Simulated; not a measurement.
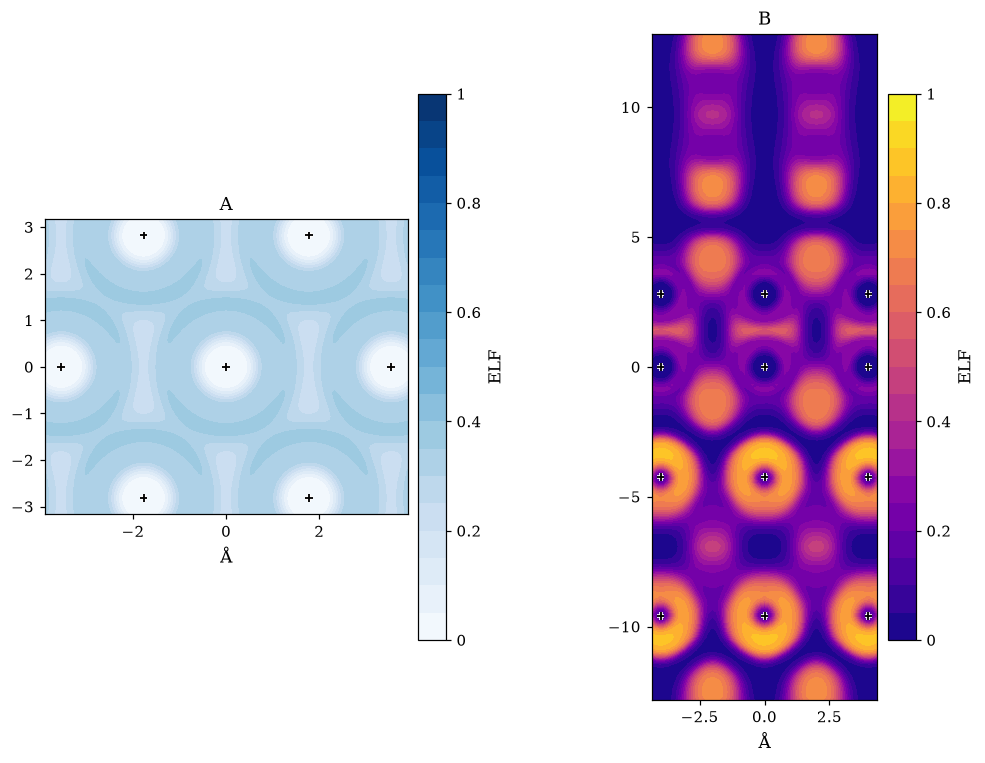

The electron localisation function of 2 systems, each on a plane through atoms (crosses mark nuclei in the plane).

Level of theory: DFT PBEsol+D3(BJ), scalar-relativistic, plane waves, PAW.

System 1: Sn, the (101̄) plane of the conventional cell. Space group I4/mmm; a structure from a database of computed crystals, not necessarily the ambient phase; changed on purpose from its base cell (volume × 1.10, shape and atoms relaxed); computed pressure about −4 GPa in this cell.

```cif
data_structure
_symmetry_space_group_name_H-M 'P 1'
_symmetry_Int_Tables_number 1
_cell_length_a 3.5440
_cell_length_b 3.5453
_cell_length_c 4.3877
_cell_angle_alpha 90.000
_cell_angle_beta 90.000
_cell_angle_gamma 90.000
_cell_volume 55.13
loop_
_atom_site_label
_atom_site_type_symbol
_atom_site_fract_x
_atom_site_fract_y
_atom_site_fract_z
_atom_site_occupancy
Sn1 Sn 0.00000 0.00000 0.00000 1
Sn2 Sn 0.50000 0.50000 0.50000 1
```

System 2: InSe, the (010) plane of the conventional cell. Space group R3m.

```xyz
12
Lattice="4.0000 0.0000 0.0000 -2.0000 3.4641 0.0000 0.0000 0.0000 24.9500" Properties=species:S:1:pos:R:3 pbc="T T T"
In    0.0000    0.0000    0.0000
In    2.0000    1.1547    8.3166
In    0.0000    2.3094   16.6334
In    0.0000    0.0000    2.7994
In    2.0000    1.1547   11.1160
In    0.0000    2.3094   19.4328
Se    0.0000    2.3094    7.0401
Se    0.0000    0.0000   15.3567
Se    2.0000    1.1547   23.6733
Se    2.0000    1.1547    4.0751
Se    0.0000    2.3094   12.3919
Se    0.0000    0.0000   20.7085
```

Q: Which map belongs to which system?

A: Panel A is system 1, Sn: the plane holds Sn. Sn–Sn (3.33 Å): the ELF is about 0.35 at the midpoint. Panel B is system 2, InSe: the plane holds In and Se. In–In (2.80 Å): the ELF reaches about 0.55 near the midpoint.

Wall times: PBEsol+D3(BJ) fixed-volume relaxation, 69 s; PBEsol+D3(BJ) single point (4 atoms), 75 s. They ran on one thread of Intel Xeon Platinum 8488C (Sapphire Rapids). Launch command: `dft run input.yaml --threads 1 --pin off --max-ram 2560MiB --backend cpu --events-out ev --progress --plain --runs-dir out`. The times give a sense of scale, and aren't a controlled comparison. The hosts were shared, and the program was a development build.
